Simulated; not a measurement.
System: Ta₂O₅, space group I4/mmm (No. 139).

Starting cell:
```xyz
7
Lattice="-2.6236 2.6236 4.7757 2.6236 -2.6236 4.7757 2.6236 2.6236 -4.7757" Properties=species:S:1:pos:R:3 pbc="T T T"
Ta    0.0000    0.0000    1.8840
Ta    0.0000    0.0000    7.6674
O     0.0000    0.0000    0.0000
O    -1.3118    1.3118    2.3879
O     1.3118   -1.3118    2.3879
O     1.3118    1.3118   -2.3879
O     1.3118    1.3118    2.3879
```

Displacement pattern for amplitude 1 (x, y, z for each atom, in the order of the cell):
```json
{"atom": "Ta1", "x": "0.00", "y": "0.00", "z": "0.00"}
{"atom": "Ta2", "x": "0.00", "y": "0.00", "z": "0.00"}
{"atom": "O3", "x": "0.00", "y": "0.00", "z": "0.00"}
{"atom": "O4", "x": "-0.26", "y": "0.26", "z": "-0.93"}
{"atom": "O5", "x": "0.26", "y": "-0.26", "z": "-0.93"}
{"atom": "O6", "x": "0.26", "y": "0.26", "z": "0.93"}
{"atom": "O7", "x": "-0.26", "y": "-0.26", "z": "0.93"}
```

Calculation: a normal mode of the cell frozen into a crystal at growing amplitude, by plane-wave density functional theory with PAW datasets, free energies less that of the undisturbed cell; scalar-relativistic. Level: r2SCAN, no spin polarisation.

| setting | value |
| --- | --- |
| wave cutoff | 500 eV |
| k mesh | 8×8×8 |
| occupations | Gaussian |
| smearing width | 0.05 eV |
| k shift | (0, 0, 0) (mesh steps) |
| start | relaxed |

The points at mode amplitude −0.195, −0.065, 0.13 and 0.26 follow from computed ones by symmetry.

Describe the result: the energy change and force along the mode against mode amplitude. The mode amplitude takes the values −0.2600, −0.1950, −0.1300, −0.0650, 0.0000, 0.0325, 0.0650, 0.0975, 0.1300, 0.1625, 0.1950, 0.2275, 0.2600 Å.

The energy falls on both sides, so the starting structure is a maximum along this path and is unstable to this distortion. The energy change is −183.2 meV/cell at mode amplitude −0.2600 Å and −183.2 meV/cell at 0.2600 Å; the lowest computed point is at mode amplitude −0.2600 Å (−183.2 meV/cell), at the edge of the range, so the minimum may lie beyond it; the curve passes over a maximum at 0.0000 Å (0.0 meV/cell). The force along the mode goes from −0.80 eV/Å at mode amplitude −0.2600 Å to 0.80 eV/Å at 0.2600 Å, not monotonically, with a low of −0.98 eV/Å at −0.1950 Å and a high of 0.98 eV/Å at 0.1950 Å, and changes sign near 0.000 Å. The harmonic force constant k (E = k x²/2 near the start) is −8.1 eV/Å². The phonon wavenumber is −186 cm⁻¹.

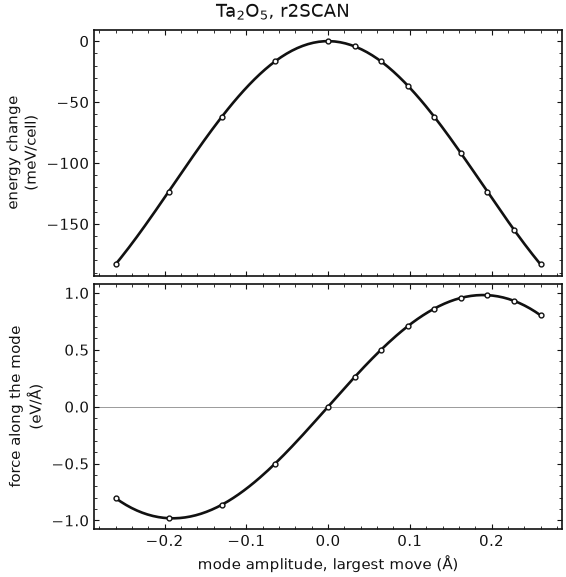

Run times: 9 of the runs behind this (r2SCAN single point; inputs of 7 atoms) took 6.9 to 65 s of wall time each (median 7.8 s), on 2 threads of AMD EPYC (Zen 3) or AMD EPYC 9R45 (Zen 5). Launch command: `dft run input.yaml --threads 2 --pin off --max-ram 5120MiB --backend cpu --events-out ev --progress --plain --runs-dir out`. The hosts were shared, so the times are rough. The program was a development build.
